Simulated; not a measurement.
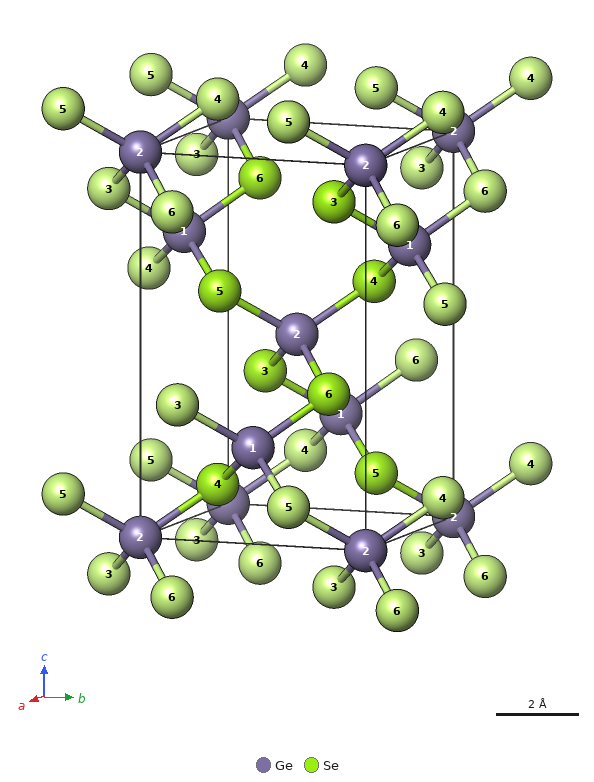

Figure 1. The structure as given in the input (ball-and-stick view of the cell 2 times as large as that of the calculation, set on its symmetry axes, seen slightly off an axis; neighbours outside the cell are drawn fainter; atoms are numbered from 1 in the order of the input). Near neighbours in the crystal (not all of them lie inside the picture): Ge has 4 Se at 2.37 Å; Se has 2 Ge at 2.37 Å.

Geometry relaxation, with input and output: GeSe2 (part 1 of 2)

System: GeSe2 (6 atoms in the cell).
Method: DFT PBE, scalar-relativistic, plane waves, PAW, no spin polarisation.

The structure derives from a Materials Project entry. It belongs to a series of runs on one base structure; here: dispersion relaxed: none. Figures and captions count atoms from 1; the log counts them from 0 in places.

Output:
```
Engine: dft, x86_64-unknown-linux-gnu
Pseudopotentials: kind: paw
Pseudopotential: Ge, paw, valence charge 14, recommended cutoff 420 eV (normal), Ge.paw
Pseudopotential: Se, paw, valence charge 16, recommended cutoff 420 eV (normal), Se.paw
Functional definition: PBE
  parameter kappa = 0.804
  parameter beta = 0.06672455060314922
  exchange = pbe_x(kappa = kappa, mu = beta*pi^2/3)
  correlation = pbe_c(beta = beta)
Crystal: 6 atoms, lattice volume = 168.664 Å³
Basis set: ecut = 420 eV, 3283 PW (Γ), exchange–correlation on 90×90×90 points (8 copies of the dense FFT grid, shifted against one another)
Bands: 56, of which v1, the nominal top of the filled ones, is band 46 counted from 1 (45 counted from 0)
Symmetry: 8 space group operations
Space group: I-42d (ITA 122), of the structure as read, at distance tolerance 5.5e-5 Å
k-points: 30 of 216 (time reversal used)
Non-local potential: Ge, projectors of the file, l = 0: 2, l = 1: 2, l = 2: 3, l = 3: 1
Non-local potential: Se, projectors of the file, l = 0: 2, l = 1: 2, l = 2: 3, l = 3: 1
PAW form: soft (Blöchl's): semilocal exchange-correlation on the pseudo side does not see the compensation charge
PAW one-centre angular grid: Ge, 590 points (default); XC on 64 Gauss nodes
PAW one-centre angular grid: Se, 590 points (default); XC on 64 Gauss nodes
Initial density: superposition of atomic densities (neutral atoms: chi_scale 0, normalization atom), corrected by the library's trained network
Initial wavefunctions: pseudopotential atomic-orbital guess
Functional: x = pbe(κ = 0.804, μ = 0.2195149727645171), c = pbe(β = 0.06672455060314922)
SCF iter   1: F=—  HF=-30467.788217 eV  |F-HF|=—  |Δ(HF+E_count)|=         —  Δρ=1.10e-3  dr2=1.90e-3  ethr=1.77e-3  ⟨swp⟩=6.1  Hψ=6237  notcnv=0
preconditioner: auto → Resta (q_TF=auto, 2.466 Å⁻¹)  ε∞=3.5  [insulator: Δε(μ)=1.664 eV  Ē_g=10.268 eV  σ=0.020 eV  W_gap=1.00  n_scr=50 (ndim 8)  ℏωp=16.2 eV  f_vac=0.147  D(μ)=0.00/eV (n_scr^D=0)  ε∞_Penn≈3.5]
SCF iter   2: F=—  HF=-30467.787407 eV  |F-HF|=—  |Δ(HF+E_count)|=   8.10e-4  Δρ=6.87e-4  dr2=5.09e-4  ethr=2.07e-6  ⟨swp⟩=2.0  Hψ=2938  notcnv=0  defer=92
SCF iter   3: F=—  HF=-30467.787595 eV  |F-HF|=—  |Δ(HF+E_count)|=   1.87e-4  Δρ=2.74e-4  dr2=8.92e-5  ethr=5.53e-7  ⟨swp⟩=2.0  Hψ=2368  notcnv=0  defer=92
SCF iter   4: F=—  HF=-30467.787773 eV  |F-HF|=—  |Δ(HF+E_count)|=   1.78e-4  Δρ=8.33e-5  dr2=9.08e-6  ethr=9.69e-8  ⟨swp⟩=2.0  Hψ=2068  notcnv=0  defer=92
SCF iter   5: F=—  HF=-30467.787787 eV  |F-HF|=—  |Δ(HF+E_count)|=   1.44e-5  Δρ=2.93e-5  dr2=1.09e-6  ethr=9.87e-9  ⟨swp⟩=2.0  Hψ=2368  notcnv=0  defer=92
SCF iter   6: F=—  HF=-30467.787787 eV  |F-HF|=—  |Δ(HF+E_count)|=   3.64e-8  Δρ=7.45e-6  dr2=1.08e-7  ethr=1.19e-9  ⟨swp⟩=2.4  Hψ=2825  notcnv=0  defer=92
SCF iter   7: F=-30467.787787 eV  HF=-30467.787787 eV  |F-HF|=1.07e-8  |Δ(HF+E_count)|=   8.38e-8  Δρ=2.46e-6  dr2=1.33e-8  ethr=1.09e-10  ⟨swp⟩=12.0  Hψ=11607  notcnv=0
SCF 1 converged in 7 iterations: F = -30467.787787 eV  dr2 = 1.33e-8
  Residual-converged pass: ⟨swp⟩=1.0  Hψ=1800  notcnv=0  max |occ|·‖R‖ = 7.0e-9 eV (tolerance 1.0e-8 eV)  dr2=1.33e-8  dr2_onsite=1.17e-8  max |Δocc| = 0.0e0
  greatest PAW one-centre occupation: 1.000 electrons in one spin orbital (limit 2), on the Se atom at site 5 (counted from 0), in its partial waves of l = 2
relax step   1: F+E_penalty+E_count = -30467.78778710 eV  Δ(F+E_penalty+E_count) = +0.000e0 eV  max|allowed force component| = 2.934e-1 eV/Å  Δτ_max = 0.0000 Å  P = +2.065 GPa  Ω = 168.664 Å³  (7 SCF iters, dr2 threshold 1.00e-7 eV, accepted)
Crystal: 6 atoms, lattice volume = 176.815 Å³
Basis set: ecut = 420 eV, 3457 PW (Γ), exchange–correlation on 90×90×90 points (8 copies of the dense FFT grid, shifted against one another)
Initial density: handed on by an earlier stage of this run
Initial wavefunctions: those handed on with the density
iter 1 solved again at ethr=1.18e-5 eV; its pass at ethr=3.10e-3 eV (dr2=1.08e-2 eV) is discarded
SCF iter   1: F=—  HF=-30467.832040 eV  |F-HF|=—  |Δ(HF+E_count)|=         —  Δρ=2.02e-3  dr2=1.08e-2  ethr=1.18e-5  ⟨swp⟩=3.1  Hψ=8073  notcnv=0
preconditioner: auto → Resta (q_TF=auto, 2.447 Å⁻¹)  ε∞=3.4  [insulator: Δε(μ)=1.661 eV  Ē_g=10.094 eV  σ=0.020 eV  W_gap=1.00  n_scr=50 (ndim 8)  ℏωp=15.8 eV  f_vac=0.175  D(μ)=0.00/eV (n_scr^D=0)  ε∞_Penn≈3.4]
SCF iter   2: F=—  HF=-30467.829760 eV  |F-HF|=—  |Δ(HF+E_count)|=   2.28e-3  Δρ=1.09e-3  dr2=2.53e-3  ethr=1.18e-5  ⟨swp⟩=2.3  Hψ=2346  notcnv=0
SCF iter   3: F=—  HF=-30467.829474 eV  |F-HF|=—  |Δ(HF+E_count)|=   2.86e-4  Δρ=3.51e-4  dr2=2.56e-4  ethr=2.75e-6  ⟨swp⟩=2.2  Hψ=2713  notcnv=0
SCF iter   4: F=—  HF=-30467.829511 eV  |F-HF|=—  |Δ(HF+E_count)|=   3.64e-5  Δρ=1.21e-4  dr2=3.78e-5  ethr=2.78e-7  ⟨swp⟩=2.0  Hψ=3038  notcnv=0
SCF iter   5: F=—  HF=-30467.829543 eV  |F-HF|=—  |Δ(HF+E_count)|=   3.20e-5  Δρ=4.31e-5  dr2=3.68e-6  ethr=4.11e-8  ⟨swp⟩=2.0  Hψ=2460  notcnv=0
SCF iter   6: F=—  HF=-30467.829551 eV  |F-HF|=—  |Δ(HF+E_count)|=   8.22e-6  Δρ=1.27e-5  dr2=3.35e-7  ethr=6.52e-10  ⟨swp⟩=11.6  Hψ=16068  notcnv=0
SCF iter   7: F=-30467.829552 eV  HF=-30467.829552 eV  |F-HF|=9.02e-8  |Δ(HF+E_count)|=   4.90e-7  Δρ=4.10e-6  dr2=2.62e-8  ethr=3.64e-10  ⟨swp⟩=9.0  Hψ=14116  notcnv=0
SCF 2 converged in 7 iterations: F = -30467.829552 eV  dr2 = 2.62e-8
  greatest PAW one-centre occupation: 1.000 electrons in one spin orbital (limit 2), on the Se atom at site 2 (counted from 0), in its partial waves of l = 2
relax step   2: F+E_penalty+E_count = -30467.82955171 eV  Δ(F+E_penalty+E_count) = -4.176e-2 eV  max|allowed force component| = 3.469e-2 eV/Å  Δτ_max = 0.0192 Å  P = +0.166 GPa  Ω = 176.815 Å³  energy of the carried Pulay correction = -7.810e-4 eV  (7 SCF iters, dr2 threshold 6.00e-7 eV, accepted)
Crystal: 6 atoms, lattice volume = 177.130 Å³
Basis set: ecut = 420 eV, 3441 PW (Γ), exchange–correlation on 90×90×90 points (8 copies of the dense FFT grid, shifted against one another)
iter 1 solved again at ethr=4.82e-8 eV; its pass at ethr=3.10e-3 eV (dr2=4.43e-5 eV) is discarded
SCF iter   1: F=—  HF=-30467.830092 eV  |F-HF|=—  |Δ(HF+E_count)|=         —  Δρ=1.85e-4  dr2=5.56e-5  ethr=4.82e-8  ⟨swp⟩=3.0  Hψ=8052  notcnv=0
preconditioner: auto → Resta (q_TF=auto, 2.446 Å⁻¹)  ε∞=3.5  [insulator: Δε(μ)=1.630 eV  Ē_g=10.076 eV  σ=0.020 eV  W_gap=1.00  n_scr=50 (ndim 8)  ℏωp=15.8 eV  f_vac=0.168  D(μ)=0.00/eV (n_scr^D=0)  ε∞_Penn≈3.5]
SCF iter   2: F=—  HF=-30467.830087 eV  |F-HF|=—  |Δ(HF+E_count)|=   4.87e-6  Δρ=1.04e-4  dr2=1.98e-5  ethr=4.82e-8  ⟨swp⟩=1.0  Hψ=1680  notcnv=0
SCF iter   3: F=—  HF=-30467.830087 eV  |F-HF|=—  |Δ(HF+E_count)|=   4.93e-7  Δρ=1.84e-5  dr2=7.15e-7  ethr=2.15e-8  ⟨swp⟩=2.0  Hψ=2160  notcnv=0
SCF iter   4: F=—  HF=-30467.830087 eV  |F-HF|=—  |Δ(HF+E_count)|=   1.26e-7  Δρ=1.04e-5  dr2=1.70e-7  ethr=1.39e-10  ⟨swp⟩=9.7  Hψ=14443  notcnv=0
SCF iter   5: F=-30467.830087 eV  HF=-30467.830087 eV  |F-HF|=1.80e-8  |Δ(HF+E_count)|=   2.70e-7  Δρ=1.92e-6  dr2=1.27e-8  ethr=1.39e-10  ⟨swp⟩=8.9  Hψ=10571  notcnv=0
SCF 3 converged in 5 iterations: F = -30467.830087 eV  dr2 = 1.27e-8
relax step   3: F+E_penalty+E_count = -30467.83008699 eV  Δ(F+E_penalty+E_count) = -5.353e-4 eV  max|allowed force component| = 3.549e-3 eV/Å  Δτ_max = 0.0015 Å  P = +0.003 GPa  Ω = 177.130 Å³  energy of the carried Pulay correction = -8.104e-4 eV  (5 SCF iters, dr2 threshold 1.28e-7 eV, accepted)
Initial wavefunctions: pseudopotential atomic-orbital guess (no wavefunctions were taken with the density)
iter 1 solved again at ethr=1.76e-7 eV; its pass at ethr=3.10e-3 eV (dr2=1.62e-4 eV) is discarded
SCF iter   1: F=—  HF=-30467.771044 eV  |F-HF|=—  |Δ(HF+E_count)|=         —  Δρ=9.75e-4  dr2=8.25e-5  ethr=1.76e-7  ⟨swp⟩=2.7  Hψ=9907  notcnv=0
preconditioner: auto → Resta (q_TF=auto, 2.446 Å⁻¹)  ε∞=3.5  [insulator: Δε(μ)=1.633 eV  Ē_g=10.082 eV  σ=0.020 eV  W_gap=1.00  n_scr=50 (ndim 8)  ℏωp=15.8 eV  f_vac=0.168  D(μ)=0.00/eV (n_scr^D=0)  ε∞_Penn≈3.5]
SCF iter   2: F=—  HF=-30467.815382 eV  |F-HF|=—  |Δ(HF+E_count)|=   4.43e-2  Δρ=4.90e-4  dr2=1.00e-5  ethr=8.96e-8  ⟨swp⟩=2.2  Hψ=2465  notcnv=0
SCF iter   3: F=—  HF=-30467.828286 eV  |F-HF|=—  |Δ(HF+E_count)|=   1.29e-2  Δρ=2.05e-4  dr2=4.87e-6  ethr=1.09e-8  ⟨swp⟩=3.6  Hψ=3841  notcnv=0
SCF iter   4: F=—  HF=-30467.830867 eV  |F-HF|=—  |Δ(HF+E_count)|=   2.58e-3  Δρ=2.97e-5  dr2=9.09e-7  ethr=5.30e-9  ⟨swp⟩=2.0  Hψ=2160  notcnv=0
SCF iter   5: F=—  HF=-30467.830908 eV  |F-HF|=—  |Δ(HF+E_count)|=   4.03e-5  Δρ=5.85e-6  dr2=1.28e-7  ethr=9.88e-10  ⟨swp⟩=2.0  Hψ=3058  notcnv=0
SCF iter   6: F=—  HF=-30467.830908 eV  |F-HF|=—  |Δ(HF+E_count)|=   4.09e-7  Δρ=2.47e-6  dr2=1.58e-8  ethr=1.39e-10  ⟨swp⟩=2.0  Hψ=2460  notcnv=0
SCF iter   7: F=—  HF=-30467.830908 eV  |F-HF|=—  |Δ(HF+E_count)|=   5.66e-9  Δρ=6.44e-7  dr2=1.09e-9  ethr=1.72e-11  ⟨swp⟩=2.0  Hψ=2460  notcnv=0
SCF iter   8: F=-30467.830908 eV  HF=-30467.830908 eV  |F-HF|=3.64e-11  |Δ(HF+E_count)|=   3.46e-9  Δρ=1.37e-7  dr2=5.98e-11  ethr=1.00e-12  ⟨swp⟩=4.3  Hψ=8135  notcnv=0
SCF 4 converged in 8 iterations: F = -30467.830908 eV  dr2 = 5.98e-11
  greatest PAW one-centre occupation: 1.000 electrons in one spin orbital (limit 2), on the Se atom at site 3 (counted from 0), in its partial waves of l = 2
relax step   4: F+E_penalty+E_count = -30467.83090796 eV  Δ(F+E_penalty+E_count) = -8.210e-4 eV  max|allowed force component| = 3.668e-3 eV/Å  Δτ_max = 0.0000 Å  P = +0.003 GPa  Ω = 177.130 Å³  stress off target by 4.33e-2 GPa  SCF on the basis re-selected at this cell (its energy is not comparable with the rows above)  (8 SCF iters)
```

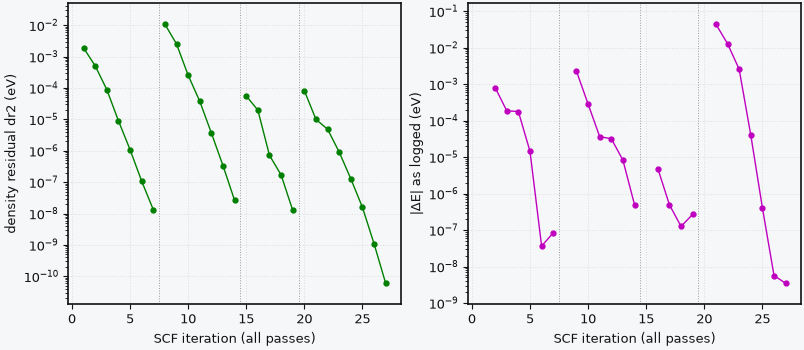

Figure 2. Convergence of the self-consistent field: density residual dr2 and size of the energy change against the SCF iteration. The dotted lines part the SCF passes of the relaxation: geometry steps, rejected trials and re-solves on a re-selected basis. The passes take 7, 7, 5 and 8 iterations.

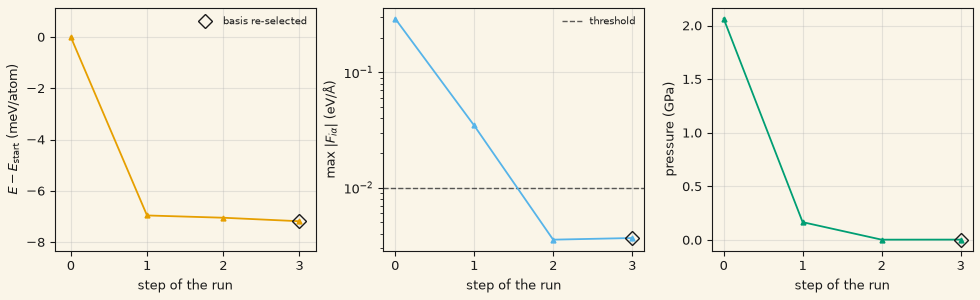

Figure 3. Progress of the relaxation, step by step (the first geometry is step 0 here and step 1 in the log).

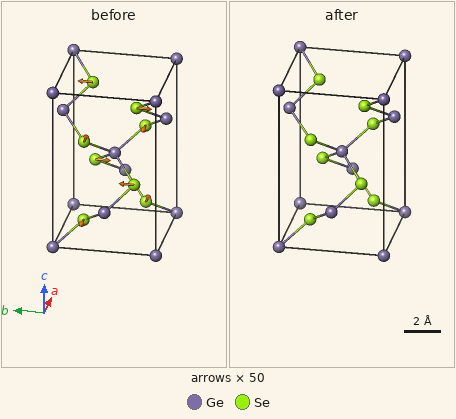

Figure 4. Before (left) and after (right) the relaxation, at one scale (ball-and-stick view of the cell 2 times as large as that of the calculation, set on its symmetry axes, seen at an oblique angle). The orange arrows give the displacements (without the part carried along by the change of the cell), magnified 50 times. Over 2 geometry steps the energy falls by 7.0 meV per atom. The largest force component goes from 0.29 to 0.0037 eV/Å. The pressure goes from 2.07 to 0.00 GPa. The largest moves relative to the cell, 0.018 Å, are those of Se3, Se4, Se5 and Se6. Ge stays in place. The volume changes by +5.0 %, with a = b 5.937 → 6.042 Å (+1.8 %), c 9.571 → 9.703 Å (+1.4 %). Distances before and after: Ge1–Se3 2.373 → 2.402 Å. The space group stays I-42d (No. 122). A last SCF at the same geometry on a re-selected plane-wave basis shifts the energy by −0.1 meV per atom. (Atoms are counted from 1 in the order of the input.)

```
basis re-selected at this cell: Δ(F+E_penalty+E_count) = -8.210e-4 eV, ΔP = +0.001 GPa vs the last step (what re-selecting the basis moved, of the pressure what is left beyond the Pulay correction that the steps carried, after the strain that the cell walked since its last selection, with what the two solves' SCF thresholds leave and, on support functions, any second-order correction that the steps lacked; it is no measure of the basis error at this ecutwfc). This SCF's stress stands 4.33e-2 GPa from its target on what of the cell is left free (relax.cell.stress_tol is 5.00e-2 GPa) and its largest allowed force component is 3.67e-3 eV/Å (relax.f_tol is 1.00e-2 eV/Å): within both
SCF converged after 8 iterations
Free energy (F): -30467.830908 eV
Harris-Foulkes:  -30467.830908 eV  (|F-HF|=3.64e-11)
Internal energy: -30467.830908 eV  (E = F + TS)
E sigma→0 (E₀):  -30467.830908 eV
Fermi energy:    5.747475 eV
```

Run time: the PBE cell relaxation behind this (6 atoms in its input) took 2 min of wall time on one thread of Intel Xeon Platinum 8259CL (Skylake/Cascade Lake), with a peak memory of 0.61 GiB. Command: `dft run input.yaml --threads 1 --pin off --max-ram 2560MiB --backend cpu --events-out ev --progress --plain --runs-dir out`. The host was shared, and the program was a development build.
